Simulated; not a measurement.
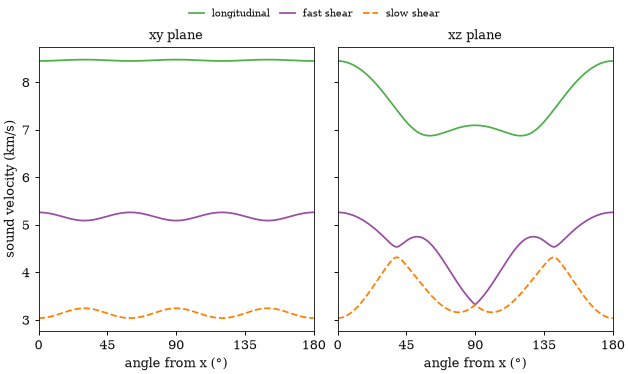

The figure shows the sound velocities against the direction of travel in the xy and xz planes, from the elastic constants and the density for Ti₂C, space group R-3m (No. 166).

The given structure:
```
CELL_PARAMETERS angstrom
1.51388 0.87404 4.73231
-1.51388 0.87404 4.73231
0.00000 -1.74807 4.73231
ATOMIC_POSITIONS crystal
Ti 0.24618 0.24618 0.24618
Ti 0.75382 0.75382 0.75382
C 0.50000 0.50000 0.50000
```

Calculation: elastic stress-strain coefficients at zero temperature from small strains of the given cell, Voigt order xx yy zz yz xz xy, Cartesian axes of the cell vectors; plane waves with PAW datasets, Γ-centred k mesh. Level: LDA, no spin polarisation.

```csv
setting,value
wave cutoff,420 eV
k mesh,18×18×18
occupations,Fermi–Dirac
smearing width,0.15 eV
ions,relaxed
strain amplitude,0.005
```

> How fast does sound travel along the Cartesian axes?

Along x the longitudinal wave runs at 8.45 km/s and the transverse ones at 5.26 and 3.04 km/s; along y the longitudinal wave runs at 8.48 km/s and the transverse ones at 5.09 and 3.25 km/s; along z the longitudinal wave runs at 7.09 km/s and the transverse ones at 3.32 and 3.32 km/s; along x + y they run at 8.46, 5.18 and 3.14 km/s (density 4.76 g/cm³).

Caveats: metal sensitive to the k mesh.
